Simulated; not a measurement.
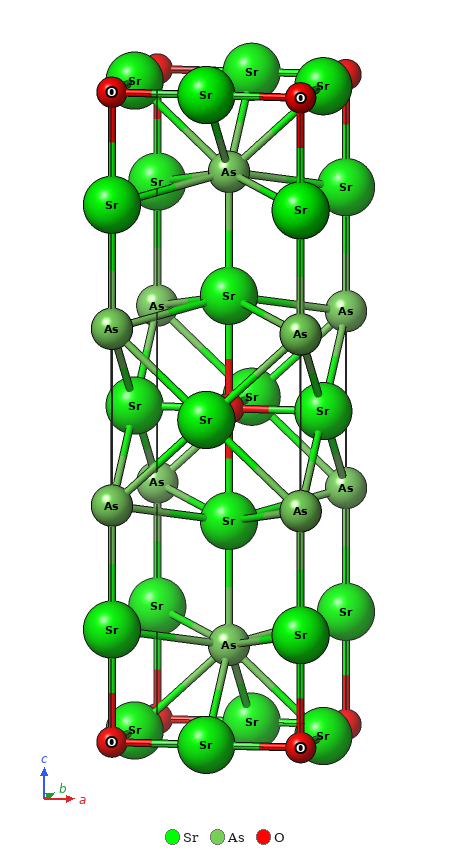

We look at a ball-and-stick model of the crystal slightly off an axis. The conventional unit cell is drawn as a box.

Sr$_{4}$As$_{2}$O, space group I4/mmm (No. 139), a = 4.848 Å, b = 4.848 Å, c = 16.356 Å, α = 90.00°, β = 90.00°, γ = 90.00°. It derives from a structure listed in the Materials Project. Earlier steps of the study, as a rule a relaxation of our own, may have changed the cell and positions, so they can lie some per cent off the listed ones. It went into a calculation with the program.

This one geometry was computed with an electronic-structure code (DFT, plane waves, PAW) at five levels of theory: HSE06, PBE0, r2SCAN, PBE and PBE with spin-orbit coupling. It was relaxed beforehand with r2SCAN.

How does the band gap change with the level of theory?

Answer. PBE with spin-orbit coupling: a gap of 1.11 eV, indirect; PBE: a gap of 1.19 eV, indirect; r2SCAN: a gap of 1.56 eV, indirect; HSE06: a gap of 1.85 eV, indirect; PBE0: a gap of 2.49 eV, indirect.

Collect the results in a table.

Answer.
| level | cutoff (eV) | k-mesh of the run's cell | gap (eV) | pressure (GPa) |
| --- | --- | --- | --- | --- |
| HSE06 | 420 | 4×4×4 | 1.85 | -0.1 |
| PBE0 | 420 | 4×4×4 | 2.49 | -0.1 |
| r2SCAN | 500 | 8×8×8 | 1.56 | 0.0 |
| PBE | 420 | 8×8×8 | 1.19 | 0.7 |
| PBE with spin-orbit coupling | 420 | 8×8×8 | 1.11 | 0.7 |

Gaps are taken on the k-mesh, the band path or extra points of each run.

Time and hardware: 5 timed runs behind this (inputs of 7 atoms) needed 18 s to 3.4 min of wall time each (median 95 s), on 4 threads of Arm Neoverse V1. Of these: PBE band structure, 18 s; r2SCAN single point, 25 s; PBE0 single point, 3.4 min; HSE06 single point, 3.4 min. Each time covers all that its run computed. The hosts were shared, and the program was a development build.
